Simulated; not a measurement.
# Two runs on Ta3N

System: Ta3N (P-3m1, 4 atoms in the cell).
Method of run 1: Kohn-Sham DFT of a periodic cell, r2SCAN, built-in PAW, no spin polarisation.

The structure derives from a Materials Project entry. Text and figures count atoms from 1; the logs count them from 0 in places.

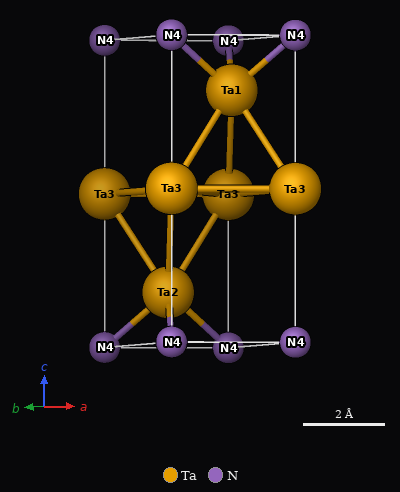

**Figure 1.** The structure (ball-and-stick view of the cell of the calculation, seen at an oblique angle; atoms are numbered from 1 in the order of the input). An atom can appear more than once, as a periodic image.

Input, run 1:
```yaml
crystal:
  lattice:
    - [3.0721262478, 0.0, 0.0]
    - [-1.536063124, 2.6605393743, 0.0]
    - [0.0, 0.0, 7.6231501572]
  atoms:
    - { symbol: Ta, position: [0.6666666667, 0.3333333333, 0.82607] }
    - { symbol: Ta, position: [0.3333333333, 0.6666666667, 0.17393] }
    - { symbol: Ta, position: [0.0, 0.0, 0.5] }
    - { symbol: "N", position: [0.0, 0.0, 0.0] }
hamiltonian:
  xc: r2scan
  pseudopotentials: { kind: paw }
kpoints:
  mp_grid: { grid: [10, 10, 4] }
scf:
  occupations: { method: fermi_dirac, width: 0.05 }
output:
  forces: true
  stress: true
  eigenvalues: true
```

Launched with:
```bash
dft run input.yaml --threads 2 --pin off --max-ram 5632MiB --backend cpu --events-out ev --progress --plain --runs-dir out
```

Hardware: 2 threads of Arm Neoverse V2, 24 GiB of memory available, shared host.

Output, shortened to warnings, some set-up lines, iterations and results (run 1):
```
Basis set: ecut = 500 eV, 1587 PW (Γ), exchange–correlation on 96×96×240 points (64 copies of the dense FFT grid, shifted against one another)
Symmetry: 12 space group operations
k-points: 50 of 400
Initial density: superposition of atomic densities (neutral atoms: chi_scale 0, normalization atom), corrected by the library's trained network
[...]
SCF iter   1: F=—  HF=-30219.710767 eV  |F-HF|=—  |Δ(HF+E_count)|=         —  Δρ=1.11e-2  dr2=1.10e-1  dr2_τ=1.57e-1  ethr=1.77e-3  ⟨swp⟩=5.8  Hψ=5849  notcnv=0
SCF iter   2: F=—  HF=-30219.794509 eV  |F-HF|=—  |Δ(HF+E_count)|=   8.37e-2  Δρ=7.18e-3  dr2=2.43e-2  dr2_τ=2.05e-3  ethr=2.51e-4  ⟨swp⟩=2.0  Hψ=2501  notcnv=0
SCF iter   3: F=—  HF=-30219.797031 eV  |F-HF|=—  |Δ(HF+E_count)|=   2.52e-3  Δρ=2.93e-3  dr2=4.37e-3  dr2_τ=6.97e-4  ethr=5.52e-5  ⟨swp⟩=2.0  Hψ=1990  notcnv=0
SCF iter   4: F=—  HF=-30219.797466 eV  |F-HF|=—  |Δ(HF+E_count)|=   4.35e-4  Δρ=1.25e-3  dr2=1.50e-3  dr2_τ=1.97e-4  ethr=9.94e-6  ⟨swp⟩=2.0  Hψ=1814  notcnv=0
SCF iter   5: F=—  HF=-30219.797375 eV  |F-HF|=—  |Δ(HF+E_count)|=   9.12e-5  Δρ=2.41e-4  dr2=1.02e-4  dr2_τ=3.21e-6  ethr=3.41e-6  ⟨swp⟩=2.0  Hψ=1693  notcnv=0
SCF iter   6: F=—  HF=-30219.797380 eV  |F-HF|=—  |Δ(HF+E_count)|=   4.49e-6  Δρ=5.71e-5  dr2=3.98e-6  dr2_τ=1.24e-7  ethr=2.32e-7  ⟨swp⟩=2.0  Hψ=1847  notcnv=0
SCF iter   7: F=—  HF=-30219.797379 eV  |F-HF|=—  |Δ(HF+E_count)|=   2.33e-7  Δρ=1.25e-5  dr2=8.67e-8  dr2_τ=1.22e-8  ethr=2.27e-10  ⟨swp⟩=5.0  Hψ=6616  notcnv=0
SCF iter   8: F=-30219.797380 eV  HF=-30219.797380 eV  |F-HF|=2.27e-9  |Δ(HF+E_count)|=   1.84e-8  Δρ=3.35e-6  dr2=8.56e-9  dr2_τ=4.94e-10  ethr=1.97e-10  ⟨swp⟩=2.3  Hψ=4542  …
SCF 1 converged in 8 iterations: F = -30219.797380 eV  dr2 = 8.56e-9
SCF converged after 8 iterations
Free energy (F): -30219.797380 eV
Harris-Foulkes:  -30219.797380 eV  (|F-HF|=2.27e-9)
Internal energy: -30219.773881 eV  (E = F + TS)
E sigma→0 (E₀):  -30219.785630 eV
Entropy (-TS):   -0.023498 eV (-5.875 meV/atom)
Fermi energy:    18.014686 eV
--- Per-component energies (eV) ---
  E_band       = -378.492297
  E_kinetic    = 1225.843086
  E_local      = -1963.498077  (includes V_loc(G=0)·N_el)
  E_nonlocal   = 85.936723
  E_hartree    = 681.047174
  E_xc         = -671.260829
  E_vxc        = -747.626893  (∫ρ·V_xc dr)
  E_paw        = -25396.307451  (= ΣΔE_a)
  E_vpaw       = -379.113819  (= ΣTr[D̂ρ^β])
  E_aug_tail   = 0.000225  (compensation charges beyond the density's cutoff)
  E_vtau       = 37.871271  (kinetic-family band-sum trace: ∫τ·v_τ [+ j·A + Jᵃ·Aᵃ] dr)
  E_ewald      = -4179.236327
  E_core_change = -2.298405  (= ΣΔE_core)
  E_smearing   = -0.023498  (= −TS)
  E_closure    = 0.000000  (closes the sum)
  Σ components = -30219.797380   (vs F -30219.797380, Δ=0.00e0)
--- Forces (eV/Å), atoms counted from 1 ---
  atom   1  Ta    -0.00000000     0.00000000     0.28572312
  atom   2  Ta     0.00000000    -0.00000000    -0.28572312
  atom   3  Ta     0.00000000    -0.00000000     0.00000000
  atom   4  N     -0.00000000     0.00000000     0.00000000
  max |Σ_I F_I| component: 2.78e-17 eV/Å
--- Stress (GPa, compression-positive) ---
      -13.515089       0.000000      -0.000000
        0.000000     -13.515089      -0.000000
       -0.000000      -0.000000     -11.586515
  P = ⅓ Tr σ = -12.8722 GPa (-128.722 kbar)
```

Run 2 used a changed input.

The two runs side by side:

| quantity | run 1 | run 2 |
| --- | --- | --- |
| outcome | converged | converged |
| free energy per atom (eV) | −7554.9493 | −7545.6292 |
| energy per atom, smearing taken to zero (eV) | −7554.9464 | −7545.6260 |
| gap on the mesh (eV) | 0.00 | 0.00 |
| pressure (GPa) | −12.87 | −9.59 |
| largest force (eV/Å) | 0.286 | 0.349 |
| SCF iterations | 8 | 7 |
| irreducible k-points | 50 | 50 |
| plane waves at Γ | 1587 | 1213 |
| wall time (shared host) | 5.2 s | 1.9 s |

What was changed in the input?

The change (lines with − go, lines with + come):
```diff
-  xc: r2scan
+  xc: pbe
```

The total energies belong to different methods, so their difference says nothing on which is more stable or more accurate. The pressure goes from −12.87 to −9.59 GPa. The largest force goes from 0.286 to 0.349 eV/Å. The functional changes from r2SCAN to PBE. The SCF takes 7 iterations against 8. The default cutoff goes from 500 to 420 eV with the change. The plane waves at Γ go from 1587 to 1213.

Output, shortened to warnings, some set-up lines, iterations and results (run 2):
```
Basis set: ecut = 420 eV, 1213 PW (Γ), exchange–correlation on 48×48×108 points (8 copies of the dense FFT grid, shifted against one another)
Symmetry: 12 space group operations
k-points: 50 of 400
Initial density: superposition of atomic densities (neutral atoms: chi_scale 0, normalization atom), corrected by the library's trained network
[...]
SCF iter   1: F=—  HF=-30182.531308 eV  |F-HF|=—  |Δ(HF+E_count)|=         —  Δρ=9.23e-3  dr2=1.65e-1  ethr=1.77e-3  ⟨swp⟩=5.2  Hψ=5638  notcnv=0
SCF iter   2: F=—  HF=-30182.518397 eV  |F-HF|=—  |Δ(HF+E_count)|=   1.29e-2  Δρ=4.34e-3  dr2=9.01e-3  ethr=3.76e-4  ⟨swp⟩=1.3  Hψ=1770  notcnv=0
SCF iter   3: F=—  HF=-30182.517303 eV  |F-HF|=—  |Δ(HF+E_count)|=   1.09e-3  Δρ=2.21e-3  dr2=2.69e-3  ethr=2.05e-5  ⟨swp⟩=1.0  Hψ=1350  notcnv=0
SCF iter   4: F=—  HF=-30182.516748 eV  |F-HF|=—  |Δ(HF+E_count)|=   5.55e-4  Δρ=3.26e-4  dr2=7.84e-5  ethr=6.11e-6  ⟨swp⟩=2.1  Hψ=1630  notcnv=0
SCF iter   5: F=—  HF=-30182.516745 eV  |F-HF|=—  |Δ(HF+E_count)|=   3.18e-6  Δρ=1.70e-4  dr2=2.30e-5  ethr=1.78e-7  ⟨swp⟩=2.0  Hψ=1836  notcnv=0
SCF iter   6: F=—  HF=-30182.516741 eV  |F-HF|=—  |Δ(HF+E_count)|=   3.53e-6  Δρ=4.01e-5  dr2=4.33e-6  ethr=5.23e-8  ⟨swp⟩=2.0  Hψ=1675  notcnv=0
SCF iter   7: F=-30182.516741 eV  HF=-30182.516741 eV  |F-HF|=9.75e-9  |Δ(HF+E_count)|=   2.95e-7  Δρ=7.96e-6  dr2=3.48e-8  ethr=2.27e-10  ⟨swp⟩=4.3  Hψ=5384  notcnv=0
SCF 1 converged in 7 iterations: F = -30182.516741 eV  dr2 = 3.48e-8
SCF converged after 7 iterations
Free energy (F): -30182.516741 eV
Harris-Foulkes:  -30182.516741 eV  (|F-HF|=9.75e-9)
Internal energy: -30182.491087 eV  (E = F + TS)
E sigma→0 (E₀):  -30182.503914 eV
Entropy (-TS):   -0.025654 eV (-6.414 meV/atom)
Fermi energy:    18.057627 eV
--- Per-component energies (eV) ---
  E_band       = -335.928783
  E_kinetic    = 1222.769703
  E_local      = -1963.027316  (includes V_loc(G=0)·N_el)
  E_nonlocal   = 86.158443
  E_hartree    = 680.593237
  E_xc         = -713.918261
  E_vxc        = -686.509934  (∫ρ·V_xc dr)
  E_paw        = -25315.831133  (= ΣΔE_a)
  E_vpaw       = -356.506701  (= ΣTr[D̂ρ^β])
  E_aug_tail   = 0.000566  (compensation charges beyond the density's cutoff)
  E_ewald      = -4179.236327
  E_smearing   = -0.025654  (= −TS)
  E_closure    = 0.000000  (closes the sum)
  Σ components = -30182.516741   (vs F -30182.516741, Δ=0.00e0)
--- Forces (eV/Å), atoms counted from 1 ---
  atom   1  Ta    -0.00000000     0.00000000     0.34887890
  atom   2  Ta    -0.00000000    -0.00000000    -0.34887890
  atom   3  Ta    -0.00000000     0.00000000     0.00000000
  atom   4  N      0.00000000    -0.00000000     0.00000000
  max |Σ_I F_I| component: 5.55e-17 eV/Å
--- Stress (GPa, compression-positive) ---
       -9.802886       0.000000      -0.000000
        0.000000      -9.802886      -0.000000
       -0.000000      -0.000000      -9.175813
  P = ⅓ Tr σ = -9.5939 GPa (-95.939 kbar)
```

For both runs: Spin–orbit coupling is left out, which matters for Ta. For run 1: The cell is under a tension of 12.9 GPa at this level, so it is not at its volume of zero pressure. For run 2: The cell is under a tension of 9.6 GPa at this level, so it is not at its volume of zero pressure.
